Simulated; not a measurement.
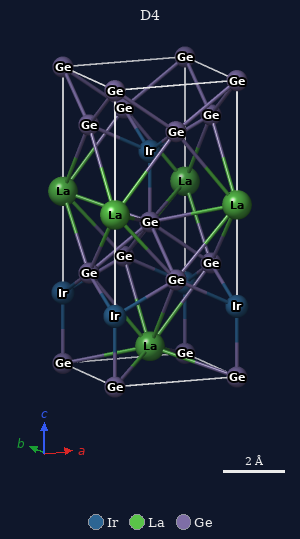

A crystal of LaGe3Ir (set up in I4mm), relaxed (cell and atoms) with several dispersion corrections. The picture shows the result with D4. Style: ball-and-stick. Shown: the conventional cell (2 times the calculation's cell), slightly off an axis. Lengths and directions refer to the drawn axes.

Computed with an electronic-structure code: PBEsol, built-in PAW. Settings: plane-wave cutoff 420 eV; k-point mesh 8 × 8 × 8; occupations fermi-dirac; smearing width 0.05 eV; no spin polarisation; cell and atoms relaxed; force threshold 0.01 eV/Å.

```csv
dispersion correction,volume (Å³/atom),a (Å),c (Å)
D4,19.198,4.384,9.987
D3(BJ),18.919,4.362,9.943
none,19.560,4.412,10.049
D3(BJ)-ATM,?,?,?
```

**Estimate the missing row from the others, and compare with the calculation.**

With D3(BJ)-ATM the volume falls between D3(BJ) (18.919) and D4 (19.198). The calculation gives 19.015 Å³/atom (a = 4.370 Å, c = 9.958 Å). In order of volume: D3(BJ) < D3(BJ)-ATM < D4 < none; the spread is 3.4 %.

Each member starts from this one structure; whether another phase lies lower wasn't checked.

Timing: 4 timed runs behind this (inputs of 5 atoms) took 1.9 to 2.5 min of wall time each, on one thread of Intel Xeon at 2.3 GHz. Among them: PBEsol cell relaxation, 1.9 min; PBEsol+D4 cell relaxation, 2.1 min; PBEsol+D3(BJ) cell relaxation, 2.5 min. Each time covers all that its run computed. The hosts were shared, and the program was a development build.
